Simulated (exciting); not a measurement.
**K: 7 runs along one coordinate**

System: K (1 atom in the cell).
Method: Kohn-Sham DFT of a periodic cell, PBEsol, all-electron LAPW+lo, shipped species files, no spin polarisation (exciting sodium).

The 7 runs differ only in the geometry, by an even scaling of the cell at fixed fractional positions. The structure derives from a Materials Project entry.

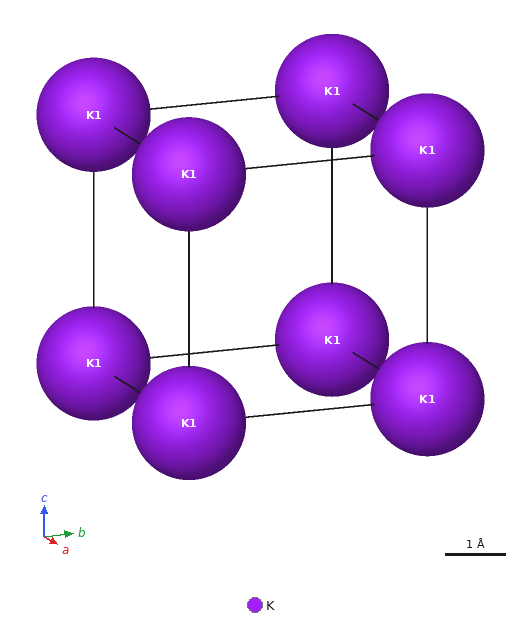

Figure 1. The structure of run 4 (spheres-only view of the cell of the calculation, seen slightly off an axis; atoms are numbered from 1 in the order of the input). An atom can appear more than once, as a periodic image.

## Input of run 4
```
<input>
  <title>K</title>
  <structure speciespath="./" tshift="false">
    <crystal scale="1">
      <basevect>8.145550112872 0.000000000000 0.000000000000</basevect>
      <basevect>0.000000000000 8.145550112872 0.000000000000</basevect>
      <basevect>0.000000000000 0.000000000000 8.145550112872</basevect>
    </crystal>
    <species speciesfile="K.xml" rmt="2.2">
      <atom coord="0.000000000000 0.000000000000 0.000000000000"/>
    </species>
  </structure>
  <groundstate do="fromscratch" ngridk="6 6 6" rgkmax="8.5" gmaxvr="14" lmaxapw="10" lmaxmat="10" lmaxvr="8" xctype="GGA_PBE_SOL" stype="Fermi Dirac" swidth="0.00183747" nempty="8" ValenceRelativity="iora*" epsengy="1e-05" epspot="1e-05" maxscl="60" tforce="true" outputlevel="normal"/>
  <properties>
    <chargedensityplot>
      <plot3d>
        <box grid="22 22 22">
          <origin coord="0 0 0"/>
          <point coord="1 0 0"/>
          <point coord="0 1 0"/>
          <point coord="0 0 1"/>
        </box>
      </plot3d>
    </chargedensityplot>
    <elfplot>
      <plot3d>
        <box grid="22 22 22">
          <origin coord="0 0 0"/>
          <point coord="1 0 0"/>
          <point coord="0 1 0"/>
          <point coord="0 0 1"/>
        </box>
      </plot3d>
    </elfplot>
    <exccplot>
      <plot3d>
        <box grid="22 22 22">
          <origin coord="0 0 0"/>
          <point coord="1 0 0"/>
          <point coord="0 1 0"/>
          <point coord="0 0 1"/>
        </box>
      </plot3d>
    </exccplot>
  </properties>
</input>
```

Command:
```bash
OMP_NUM_THREADS=1 exciting_smp
```

Lattice vectors (Å) and fractional positions of run 4:
```
   4.310439    0.000000    0.000000
   0.000000    4.310439    0.000000
   0.000000    0.000000    4.310439
K   0.000000  0.000000  0.000000
```

Run 2 has the same physical settings and fractional positions; its lattice vectors (Å) are:
```
   4.252183    0.000000    0.000000
   0.000000    4.252183    0.000000
   0.000000    0.000000    4.252183
```

## Results, with one run withheld

| run | volume per atom (Å³) | free energy per atom, from the lowest run given (meV) |
| --- | --- | --- |
| 1 | 75.282 | 0.00 |
| 2 | 76.884 | ? |
| 3 | 78.486 | 0.73 |
| 4 | 80.087 | 1.93 |
| 5 | 81.689 | 3.57 |
| 6 | 83.291 | 5.65 |
| 7 | 84.893 | 8.11 |

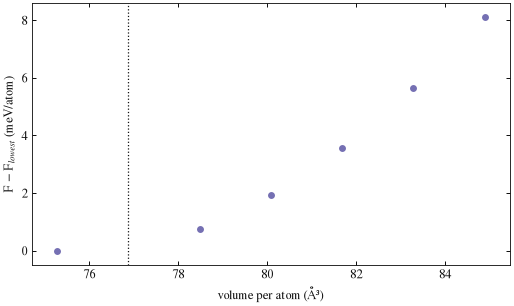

Figure 2. Free energy per atom of the runs given; the dotted line marks run 2.

What should run 2 give?

A cubic polynomial in V^(−2/3) (the Birch–Murnaghan form), fitted to the 6 runs given, misses them by at most 0.01 meV per atom. With x = V^(−2/3) − 0.05363 Å⁻², it reads F = 2.3198 − 2182.3 x + 5.0218e+05 x² + 6.3069e+05 x³ (meV per atom). At run 2 it gives 0.08 meV per atom, and the run itself gives 0.08. The fit has its minimum at 75.878 Å³ per atom, where V d²F/dV² gives 2.96 GPa: the bulk modulus at this level, since symmetry fixes the shape and the positions.

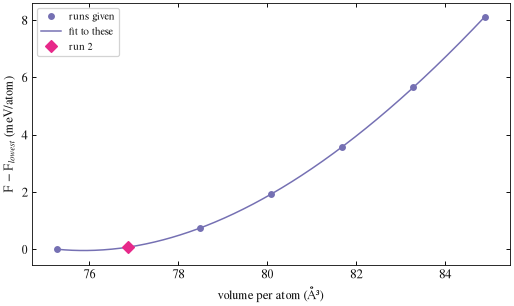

Figure 3. The fit and the withheld run.

## Some lines of the output (run 2)
```
[...]
 Absolute change in total energy   (target) :  0.365524E-03  ( 0.100000E-04)
 Total energy                               :      -601.32352100
 Fermi energy                               :         0.03136898
 DOS at Fermi energy (states/Ha/cell)       :        35.46945420
 Absolute change in total energy   (target) :  0.767449E-04  ( 0.100000E-04)
 Total energy                               :      -601.32352034
 Fermi energy                               :         0.03136899
 DOS at Fermi energy (states/Ha/cell)       :        35.46945453
 Absolute change in total energy   (target) :  0.655859E-06  ( 0.100000E-04)
 Total energy                               :      -601.32352043
 DOS at Fermi energy (states/Ha/cell)       :        35.46945358
 Absolute change in total energy   (target) :  0.871765E-07  ( 0.100000E-04)
 Total energy                               :      -601.32352037
 DOS at Fermi energy (states/Ha/cell)       :        35.46945369
```

Wall-clock times: PBEsol equation of state (6 runs), 52 to 69 s each; PBEsol single point, 87 s. They ran on one thread of Arm Neoverse V2. Each time covers all that its run computed. The hosts were shared with other jobs.
